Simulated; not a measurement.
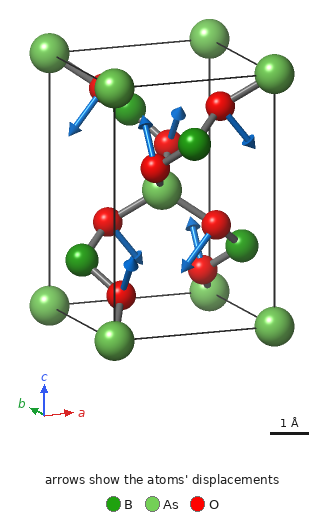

Phonons of crystalline BAsO₄, space group I-4 (No. 82), at the zone centre. The optical levels lie at 200 (×2), 346, 364, 454 (×2), 460, 549, 758, 794 (×2), 856, 874 (×2), 926 cm⁻¹. One mode is drawn. The blue arrows give the relative displacements of the atoms. The picture is a ball-and-stick view of the conventional cell (2 times the calculation's cell), seen slightly off an axis. Lengths and directions refer to the drawn axes.

All numbers below come from DFT PBE, scalar-relativistic, plane waves, PAW. Set-up: plane-wave cutoff 420 eV; k-point mesh 8 × 8 × 8; occupations gaussian; smearing width 0.05 eV; no spin polarisation.

Frequencies are those without the non-analytic (LO–TO) term.

> Which of these frequencies is the drawn mode's?

The level at 364 cm⁻¹. This is the A mode, optical level 3 of 11, counted from below, Raman-active by symmetry. The B and As atoms stay at rest; atoms of one kind move against one another, with no net shift of their sublattice; it mainly bends the B–O, As–O bonds.

The PBE phonon run behind this needed 4.4 min of wall time on 2 threads of Arm Neoverse V1, with a peak memory of 0.67 GiB. Command: `dft run input.yaml --threads 2 --pin off --max-ram 5120MiB --backend cpu --events-out ev --progress --plain --runs-dir out`. The host was shared, and the program was a development build.
